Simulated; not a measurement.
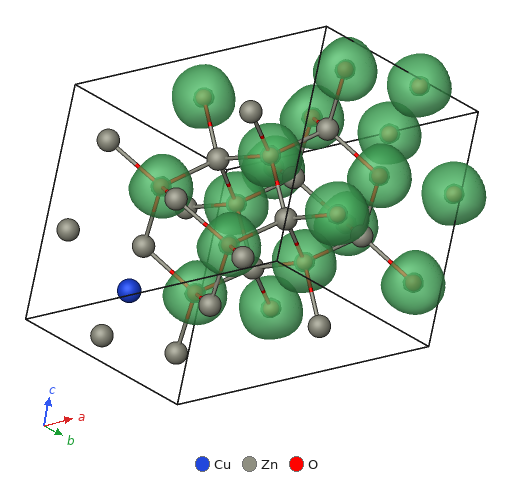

Zn17CuO18 (cell charge −1, with a compensating background) (cell with a defect). Isosurface of the electron localisation function at 0.6 (green), seen at an oblique angle. Core shells and regions of very low density are left out. Sticks mark near contacts.

Computed without spin polarisation.

These are results of DFT PBE, scalar-relativistic, plane waves, PAW, not measurements.

The calculation's input:

```
crystal:
  lattice:
    - [-1.0e-10, -5.680065669, -5.2931776513]
    - [-4.9190811645, 2.8400328345, -5.2931776513]
    - [4.9190811645, 2.8400328344, -5.2931776513]
  atoms:
    - { symbol: Cu, position: [0.3880290333, 0.0546957, 0.0546957] }
    - { symbol: Zn, position: [0.0562189892, 0.3875494177, 0.0554742731] }
    - { symbol: Zn, position: [0.3888076065, 0.7228856559, 0.3875494177] }
    - { symbol: Zn, position: [0.3888076065, 0.3875494177, 0.7228856559] }
    - { symbol: Zn, position: [0.0562189892, 0.0554742731, 0.3875494177] }
    - { symbol: Zn, position: [0.720882751, 0.7228856559, 0.0554742731] }
    - { symbol: Zn, position: [0.7228736676, 0.3895403343, 0.3895403343] }
    - { symbol: Zn, position: [0.0556090455, 0.7222757121, 0.7222757121] }
    - { symbol: Zn, position: [0.720882751, 0.0554742731, 0.7228856559] }
    - { symbol: Zn, position: [0.444907971, 0.4437087456, 0.1115746377] }
    - { symbol: Zn, position: [0.1105927705, 0.7772594371, 0.1102057591] }
    - { symbol: Zn, position: [0.444907971, 0.1115746377, 0.4437087456] }
    - { symbol: Zn, position: [0.4435390925, 0.7772594371, 0.7772594371] }
    - { symbol: Zn, position: [0.1114793428, 0.444580775, 0.444580775] }
    - { symbol: Zn, position: [0.7770420789, 0.1115746377, 0.1115746377] }
    - { symbol: Zn, position: [0.7779141083, 0.7781460095, 0.444580775] }
    - { symbol: Zn, position: [0.1105927705, 0.1102057591, 0.7772594371] }
    - { symbol: Zn, position: [0.7779141083, 0.444580775, 0.7781460095] }
    - { symbol: O, position: [0.2593772811, 0.9260439478, 0.9260439478] }
    - { symbol: O, position: [0.9293229442, 0.2620964371, 0.9290742975] }
    - { symbol: O, position: [0.2624076308, 0.5959896109, 0.2620964371] }
    - { symbol: O, position: [0.2624076308, 0.2620964371, 0.5959896109] }
    - { symbol: O, position: [0.9293229442, 0.9290742975, 0.2620964371] }
    - { symbol: O, position: [0.5954297704, 0.5959896109, 0.9290742975] }
    - { symbol: O, position: [0.5967579695, 0.2634246362, 0.2634246362] }
    - { symbol: O, position: [0.929091049, 0.5957577157, 0.5957577157] }
    - { symbol: O, position: [0.5954297704, 0.9290742975, 0.5959896109] }
    - { symbol: O, position: [0.3188479448, 0.3178136699, 0.9855146115] }
    - { symbol: O, position: [0.983316814, 0.6499834807, 0.984631389] }
    - { symbol: O, position: [0.3188479448, 0.9855146115, 0.3178136699] }
    - { symbol: O, position: [0.3179647223, 0.6499834807, 0.6499834807] }
    - { symbol: O, position: [0.9852398627, 0.3180122916, 0.3180122916] }
    - { symbol: O, position: [0.6511470032, 0.9855146115, 0.9855146115] }
    - { symbol: O, position: [0.6513456249, 0.6519065293, 0.3180122916] }
    - { symbol: O, position: [0.983316814, 0.984631389, 0.6499834807] }
    - { symbol: O, position: [0.6513456249, 0.3180122916, 0.6519065293] }
  host:
    lattice:
      - [3.279387443, 0.0, 0.0]
      - [-1.6396937215, 2.8400328345, 0.0]
      - [0.0, 0.0, 5.2931776513]
    atoms:
      - { symbol: Zn, position: [0.6666666667, 0.3333333333, 0.5006021986] }
      - { symbol: Zn, position: [0.3333333333, 0.6666666667, 0.0006021986] }
      - { symbol: O, position: [0.6666666667, 0.3333333333, 0.8797078014] }
      - { symbol: O, position: [0.3333333333, 0.6666666667, 0.3797078014] }
total_charge: -1
basis:
  ecutwfc: 420
  xc_grid: 2
kpoints:
  mp_grid: { grid: [2, 2, 2], shift: [0.5, 0.5, 0.5] }
hamiltonian:
  xc: pbe
scf:
  occupations: { method: gaussian, width: 0.02 }
output:
  forces: true
  stress: false
  eigenvalues: true
  charged_corrections:
    defect_position: [0.38868816, 0.05535482, 0.05535482]
    epsilon: [[10.5641, 0.0, 0.0], [0.0, 10.5641, 0.0], [0.0, 0.0, 11.6128]]
  write_density: true
  write_potential: true
  elf: true
  volumetric_format: npy
relax:
  adjacent_minimum: "off"
  f_tol: 0.03
  max_steps: 40
```

Command:

```sh
dft run input.yaml --threads 8 --pin off --max-ram 16384MiB --backend cpu --events-out ev --progress --plain --runs-dir out
```

The fields are those of the run's last geometry, not of the input's.

Question: Where are the electrons localised?

Answer: The surface consists of 18 regions wrapped around O (the valence shell of each), counted in one cell of 36 atoms. Regions shared between cells count once.

Values along some short contacts:
Zn–O (1.96 Å): the ELF peaks at about 0.85 in the valence shell of O, 0.6 Å from its nucleus, and is about 0.25 at the midpoint; no localised pair shows between them. Cu–O (1.99 Å): the ELF peaks at about 0.85 in the valence shell of O, 0.6 Å from its nucleus, and is about 0.15 at the midpoint (no shared electron pair shows on this line).

The PBE relaxation behind this (36 atoms in its input) took 52 s on 8 threads of Arm Neoverse V1, with a peak memory of 1.3 GiB. The machine was shared, and the program was a development build.
